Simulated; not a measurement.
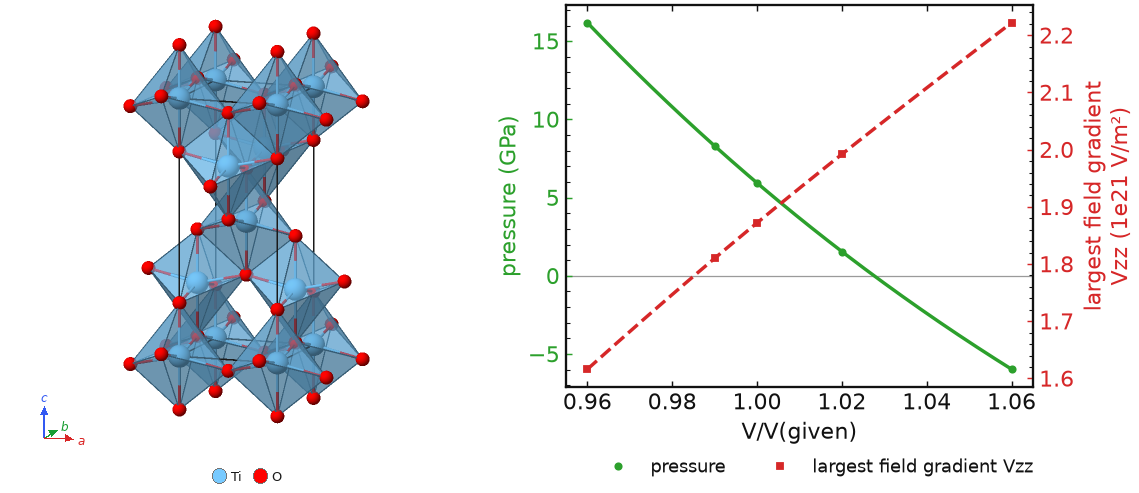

Caption: Pressure and largest field gradient Vzz against V/V(given) for TiO₂, space group I4_1/amd (No. 141). The conventional cell is drawn beside the plot.

V(given) is 11.36 Å³/atom.

The pressure falls from 16.2 GPa at V/V(given) 0.96 to −6.0 GPa at 1.06, and changes sign near 1.03. The largest field gradient Vzz rises from 1.616 1e21 V/m² at V/V(given) 0.96 to 2.222 1e21 V/m² at 1.06. The volume at zero pressure from a fit of the pressures is 11.7 Å³/atom. The bulk modulus from that fit is 206 GPa.

How it was computed, with an electronic-structure code: periodic Kohn-Sham DFT of a crystal at fixed atoms, scaled to the stated factor times the given cell; pressure positive in compression. Level: PBE.

method frozen-core PAW; relativity scalar; k mesh 13×13×13; occupations Fermi–Dirac; smearing width 0.08 eV; wave cutoff 420 eV; PAW set soft_2.

Cell as given: a = 5.458 Å, b = 5.458 Å, c = 5.458 Å, α = 139.43°, β = 139.43°, γ = 58.73°; 6 atoms.

Limits of the calculation: the atomic fractions, and in a volume scan the shape, are frozen while scaling, which makes layered, chain and framework solids too stiff.

Input of one of the runs behind the figure:
```
crystal:
  lattice:
    - [-1.8925, 1.8925, 4.757]
    - [1.8925, -1.8925, 4.757]
    - [1.8925, 1.8925, -4.757]
  atoms:
    - { symbol: Ti, position: [0.0, 0.0, 0.0] }
    - { symbol: Ti, position: [0.75, 0.25, 0.5] }
    - { symbol: O, position: [0.2066, 0.2066, 0.0] }
    - { symbol: O, position: [0.9566, 0.4566, 0.5] }
    - { symbol: O, position: [0.5434, 0.0434, 0.5] }
    - { symbol: O, position: [0.7934, 0.7934, 0.0] }
kpoints:
  mp_grid: { grid: [13, 13, 13] }
  band_path:
    path:
      - [0.0, 0.0, 0.0]
      - [0.0, 0.0, 0.5]
      - [0.25, 0.25, 0.25]
      - [0.0, 0.5, 0.0]
      - [0.0, 0.0, 0.0]
      - [0.5, 0.5, -0.5]
      - [0.289568126, 0.710431874, -0.289568126]
      - [-0.289568126, 0.289568126, 0.289568126]
      - [0.0, 0.0, 0.0]
    npoints: 14
scf:
  occupations: { method: fermi_dirac, width: 0.08 }
hamiltonian:
  xc: pbe
  pseudopotentials: { kind: paw }
output:
  forces: true
  stress: true
  eigenvalues: true
  efg: { contact_densities: true }
  populations: true
  bader: true
  dos: { projected: true, de: 0.2, e_range: [-14, 8] }
  write_density: true
  write_potential: true
  elf: true
  volumetric_format: npy
```

Launched with:
```bash
dft run input.yaml --threads 2 --pin off --max-ram 6144MiB --backend cpu --events-out ev --progress --plain --runs-dir out
```

Timing: 5 timed runs behind this (inputs of 6 atoms) needed 8.7 to 39 s of wall time each (median 12 s), on 2 threads of Arm Neoverse V2 or Intel Xeon Platinum 8375C (Ice Lake). The hosts were shared, and the program was a development build.
